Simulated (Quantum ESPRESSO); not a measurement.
# Ga (Cmcm) in Quantum ESPRESSO: equation of state, part 2 of 2

Quantum ESPRESSO 7.5.

### Step 4. Single point, PBEsol, 18.31 Å³/atom

File pw.in:

```
&CONTROL
  calculation = 'scf'
  prefix = 'pwscf'
  outdir = './tmp'
  pseudo_dir = './pseudo'
  tprnfor = .true.
  tstress = .true.
  disk_io = 'nowf'
/
&SYSTEM
  ibrav = 0
  nat = 2
  ntyp = 1
  ecutwfc = 56
  ecutrho = 448
  nbnd = 27
  occupations = 'smearing'
  smearing = 'fd'
  degauss = 0.00367493
/
&ELECTRONS
  conv_thr = 4d-10
  electron_maxstep = 120
  mixing_beta = 0.5
/
ATOMIC_SPECIES
Ga    69.7230 ga_pbesol_v1.4.uspp.F.UPF
CELL_PARAMETERS angstrom
   1.4402681631   -4.0377172988    0.0000000000
   1.4402681631    4.0377172988    0.0000000000
   0.0000000000    0.0000000000    3.1487241912
ATOMIC_POSITIONS crystal
Ga     0.1330000000    0.8670000000    0.7500000000
Ga     0.8670000000    0.1330000000    0.2500000000
K_POINTS automatic
10 10 8 0 0 0
```

Potentials or basis: GBRV 1.5 PBEsol.

On the command line:

```sh
> OMP_NUM_THREADS=1 mpirun -n 2 pw.x -nk 2 -in pw.in > pw.out
```

pw.out:

```text
This program is part of the open-source Quantum ESPRESSO suite
     for quantum simulation of materials; please cite
         "P. Giannozzi et al., J. Phys.:Condens. Matter 21 395502 (2009);
         "P. Giannozzi et al., J. Phys.:Condens. Matter 29 465901 (2017);
         "P. Giannozzi et al., J. Chem. Phys. 152 154105 (2020);
     in publications or presentations arising from this work. More details at

     Message from routine setup:
     using ibrav=0 with symmetry is DISCOURAGED, use correct ibrav instead

     K-points division:     npool     =       2
     Subspace diagonalization in iterative solution of the eigenvalue problem:
     a serial algorithm will be used

     G-vector sticks info
     --------------------
     sticks:   dense  smooth     PW     G-vecs:    dense   smooth      PW
     Sum        1489     737    259                39541    13945    2783

     Using Slab Decomposition

     bravais-lattice index     =            0
     lattice parameter (alat)  =       8.1011  a.u.
     unit-cell volume          =     247.1385 (a.u.)^3
     number of atoms/cell      =            2
     number of atomic types    =            1
     number of electrons       =        38.00
     number of Kohn-Sham states=           27
     kinetic-energy cutoff     =      56.0000  Ry
     charge density cutoff     =     448.0000  Ry
     scf convergence threshold =      4.0E-10
     mixing beta               =       0.5000
     number of iterations used =            8  plain     mixing
     Exchange-correlation= SLA  PW   PSX  PSC
                           (   1   4  10   8   0   0   0)

     celldm(1)=   8.101072  celldm(2)=   0.000000  celldm(3)=   0.000000
     celldm(4)=   0.000000  celldm(5)=   0.000000  celldm(6)=   0.000000

     crystal axes: (cart. coord. in units of alat)
               a(1) = (   0.335969  -0.941873   0.000000 )
               a(2) = (   0.335969   0.941873   0.000000 )
               a(3) = (   0.000000   0.000000   0.734499 )

     reciprocal axes: (cart. coord. in units 2 pi/alat)
               b(1) = (  1.488231 -0.530857  0.000000 )
               b(2) = (  1.488231  0.530857 -0.000000 )
               b(3) = ( -0.000000  0.000000  1.361473 )

     PseudoPot. # 1 for Ga read from file:
     ga_pbesol_v1.4.uspp.F.UPF
     Pseudo is Ultrasoft + core correction, Zval = 19.0
     Generated by new atomic code, or converted to UPF format
     Using radial grid of  871 points,  6 beta functions with:
                l(1) =   0
                l(2) =   0
                l(3) =   1
                l(4) =   1
                l(5) =   2
                l(6) =   2
     Q(r) pseudized with  8 coefficients,  rinner =    1.250   1.250   1.250
                                                       1.250   1.250

     atomic species   valence    mass     pseudopotential
     Ga               19.00    69.72300     Ga( 1.00)

      8 Sym. Ops., with inversion, found ( 4 have fractional translation)

   Cartesian axes

     site n.     atom                  positions (alat units)
         1        Ga     tau(   1) = (   0.3359694   0.6913347   0.5508740  )
         2        Ga     tau(   2) = (   0.3359694  -0.6913347   0.1836247  )

     number of k points=   155  Fermi-Dirac smearing, width (Ry)=  0.0037

     Number of k-points >= 100: set verbosity='high' to print them.

     Dense  grid:    39541 G-vectors     FFT dimensions: (  60,  60,  48)

     Smooth grid:    13945 G-vectors     FFT dimensions: (  40,  40,  30)

     Check: negative core charge=   -0.000001

     Initial potential from superposition of free atoms

     starting charge      36.0000, renormalised to      38.0000
     Starting wfcs are   24 randomized atomic wfcs +    3 random wfcs

     Self-consistent Calculation

     iteration #  1     ecut=    56.00 Ry     beta= 0.50
     Davidson diagonalization with overlap
     ethr =  1.00E-02,  avg # of iterations =  5.6

     total energy              =    -820.94301694 Ry
     estimated scf accuracy    <      18.53176365 Ry

     iteration #  2     ecut=    56.00 Ry     beta= 0.50
     Davidson diagonalization with overlap
     ethr =  1.00E-02,  avg # of iterations =  2.5

     total energy              =    -829.77014916 Ry
     estimated scf accuracy    <       4.57664528 Ry

     iteration #  3     ecut=    56.00 Ry     beta= 0.50
     Davidson diagonalization with overlap
     ethr =  1.00E-02,  avg # of iterations =  2.0

     total energy              =    -829.84998678 Ry
     estimated scf accuracy    <       0.53027950 Ry

     iteration #  4     ecut=    56.00 Ry     beta= 0.50
     Davidson diagonalization with overlap
     ethr =  1.40E-03,  avg # of iterations =  2.0

     total energy              =    -829.98560933 Ry
     estimated scf accuracy    <       0.00332851 Ry

     iteration #  5     ecut=    56.00 Ry     beta= 0.50
     Davidson diagonalization with overlap
     ethr =  8.76E-06,  avg # of iterations =  4.7

     total energy              =    -829.98677164 Ry
     estimated scf accuracy    <       0.00258929 Ry

     iteration #  6     ecut=    56.00 Ry     beta= 0.50
     Davidson diagonalization with overlap
     ethr =  6.81E-06,  avg # of iterations =  2.0

     total energy              =    -829.98713941 Ry
     estimated scf accuracy    <       0.00005857 Ry

     iteration #  7     ecut=    56.00 Ry     beta= 0.50
     Davidson diagonalization with overlap
     ethr =  1.54E-07,  avg # of iterations =  4.0

     total energy              =    -829.98717029 Ry
     estimated scf accuracy    <       0.00002915 Ry

     iteration #  8     ecut=    56.00 Ry     beta= 0.50
     Davidson diagonalization with overlap
     ethr =  7.67E-08,  avg # of iterations =  2.0

     total energy              =    -829.98717626 Ry
     estimated scf accuracy    <       0.00000007 Ry

     iteration #  9     ecut=    56.00 Ry     beta= 0.50
     Davidson diagonalization with overlap
     ethr =  1.74E-10,  avg # of iterations =  3.3

     total energy              =    -829.98717634 Ry
     estimated scf accuracy    <          6.0E-09 Ry

     iteration # 10     ecut=    56.00 Ry     beta= 0.50
     Davidson diagonalization with overlap
     ethr =  1.58E-11,  avg # of iterations =  2.1

     total energy              =    -829.98717634 Ry
     estimated scf accuracy    <          9.2E-10 Ry

     iteration # 11     ecut=    56.00 Ry     beta= 0.50
     Davidson diagonalization with overlap
     ethr =  2.42E-12,  avg # of iterations =  3.3

     End of self-consistent calculation

     Number of k-points >= 100: set verbosity='high' to print the bands.

     the Fermi energy is    11.4131 ev

!    total energy              =    -829.98717634 Ry
     estimated scf accuracy    <          1.7E-10 Ry
     smearing contrib. (-TS)   =      -0.00021656 Ry
     internal energy E=F+TS    =    -829.98695978 Ry

     The total energy is F=E-TS. E is the sum of the following terms:
     one-electron contribution =    -670.29202177 Ry
     hartree contribution      =     350.84394157 Ry
     xc contribution           =     -95.95702595 Ry
     ewald contribution        =    -414.58185362 Ry

     convergence has been achieved in  11 iterations

     Forces acting on atoms (cartesian axes, Ry/au):

     atom    1 type  1   force =    -0.00000000   -0.00842763    0.00000000
     atom    2 type  1   force =     0.00000000    0.00842763    0.00000000

     Total force =     0.011918     Total SCF correction =     0.000023

     Computing stress (Cartesian axis) and pressure

          total   stress  (Ry/bohr**3)                   (kbar)     P=       -9.45
  -0.00019353   0.00000000   0.00000000          -28.47        0.00        0.00
  -0.00000000  -0.00003264   0.00000000           -0.00       -4.80        0.00
   0.00000000   0.00000000   0.00003335            0.00        0.00        4.91

=------------------------------------------------------------------------------=
   JOB DONE.
=------------------------------------------------------------------------------=
```

Wall time 70 s (2 MPI ranks of Arm Neoverse V2, shared host); peak memory 0.36 GiB.

What came out:

```
Free energy            : -11292.5508 eV
Pressure               : -0.9 GPa
Largest force          : 0.217 eV/Å
Band gap on the k mesh : none (metal or under the smearing width)
```

### Step 5. Single point, PBEsol, 18.68 Å³/atom

pw.in: that of step 4 with these lines changed.

```diff
@@ -28,5 +28,5 @@
 CELL_PARAMETERS angstrom
-   1.4402681631   -4.0377172988    0.0000000000
-   1.4402681631    4.0377172988    0.0000000000
-   0.0000000000    0.0000000000    3.1487241912
+   1.4500000000   -4.0650000000    0.0000000000
+   1.4500000000    4.0650000000    0.0000000000
+   0.0000000000    0.0000000000    3.1700000000
 ATOMIC_POSITIONS crystal
```

On the command line:

```sh
> OMP_NUM_THREADS=1 mpirun -n 2 pw.x -nk 2 -in pw.in > pw.out
```

Run time: 66 s. Hardware: 2 MPI ranks of Arm Neoverse V2, shared host; peak memory 0.36 GiB.

Results (log left out):

```yaml
Free_energy: -11292.5440 eV
Pressure: -2.1 GPa
Largest_force: 0.209 eV/Å
Band_gap_on_the_k_mesh: none (metal or under the smearing width)
```

### Step 6. Single point, PBEsol, 19.06 Å³/atom

pw.in: that of step 5 with these lines changed.

```diff
@@ -28,5 +28,5 @@
 CELL_PARAMETERS angstrom
-   1.4500000000   -4.0650000000    0.0000000000
-   1.4500000000    4.0650000000    0.0000000000
-   0.0000000000    0.0000000000    3.1700000000
+   1.4596029289   -4.0919213144    0.0000000000
+   1.4596029289    4.0919213144    0.0000000000
+   0.0000000000    0.0000000000    3.1909939893
 ATOMIC_POSITIONS crystal
```

Potentials or basis: GBRV 1.5 PBEsol.

On the command line:

```sh
> OMP_NUM_THREADS=1 mpirun -n 2 pw.x -nk 2 -in pw.in > pw.out
```

Wall time 66 s (2 MPI ranks of Arm Neoverse V2, shared host); peak memory 0.36 GiB.

The run converged. Its results:

```
Free energy            : -11292.5325 eV
Pressure               : -3.1 GPa
Largest force          : 0.201 eV/Å
Band gap on the k mesh : none (metal or under the smearing width)
```

### Step 7. Single point, PBEsol, 19.43 Å³/atom

pw.in: that of step 6 with these lines changed.

```diff
@@ -28,5 +28,5 @@
 CELL_PARAMETERS angstrom
-   1.4596029289   -4.0919213144    0.0000000000
-   1.4596029289    4.0919213144    0.0000000000
-   0.0000000000    0.0000000000    3.1909939893
+   1.4690811355   -4.1184929765    0.0000000000
+   1.4690811355    4.1184929765    0.0000000000
+   0.0000000000    0.0000000000    3.2117153101
 ATOMIC_POSITIONS crystal
```

On the command line:

```sh
> OMP_NUM_THREADS=1 mpirun -n 2 pw.x -nk 2 -in pw.in > pw.out
```

It took 65 s on 2 MPI ranks of Arm Neoverse V2, shared host; peak memory 0.36 GiB.

It converged, with:

| Property | Result |
| --- | --- |
| Free energy | -11292.5167 eV |
| Pressure | -3.9 GPa |
| Largest force | 0.194 eV/Å |
| Band gap on the k mesh | none (metal or under the smearing width) |

### Step 8. Single point, PBEsol, 19.81 Å³/atom

pw.in: that of step 7 with these lines changed.

```diff
@@ -28,5 +28,5 @@
 CELL_PARAMETERS angstrom
-   1.4690811355   -4.1184929765    0.0000000000
-   1.4690811355    4.1184929765    0.0000000000
-   0.0000000000    0.0000000000    3.2117153101
+   1.4784385925   -4.1447261231    0.0000000000
+   1.4784385925    4.1447261231    0.0000000000
+   0.0000000000    0.0000000000    3.2321726471
 ATOMIC_POSITIONS crystal
```

On the command line:

```sh
> OMP_NUM_THREADS=1 mpirun -n 2 pw.x -nk 2 -in pw.in > pw.out
```

Wall time 72 s (2 MPI ranks of Arm Neoverse V2, shared host); peak memory 0.38 GiB.

It converged, with:

- Free energy: -11292.4973 eV
- Pressure: -4.6 GPa
- Largest force: 0.185 eV/Å
- Band gap on the k mesh: none (metal or under the smearing width)

### Step 9. Equation of state, PBEsol

Potentials or basis: GBRV 1.5 PBEsol.

This step only gathers the single runs of the series.

What came out:

```yaml
Equilibrium_volume: 18.03 Å³/atom
Bulk_modulus_at_fixed_shape_and_positions: 61 GPa
Pressure_derivative_of_the_bulk_modulus: 5.2
```

Energy against volume, from the lowest point:
```csv
volume (Å³/atom),energy (meV/atom)
17.564,2.36
17.937,0.00
18.311,0.70
18.685,4.10
19.058,9.88
19.432,17.75
19.806,27.44
```

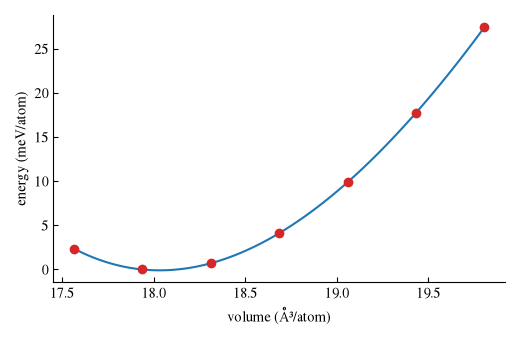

E(V) and its fit.

Caveat: the cell was scaled at fixed shape and fractional positions, which overstates the stiffness of a crystal with free parameters, most of all of layers and chains.
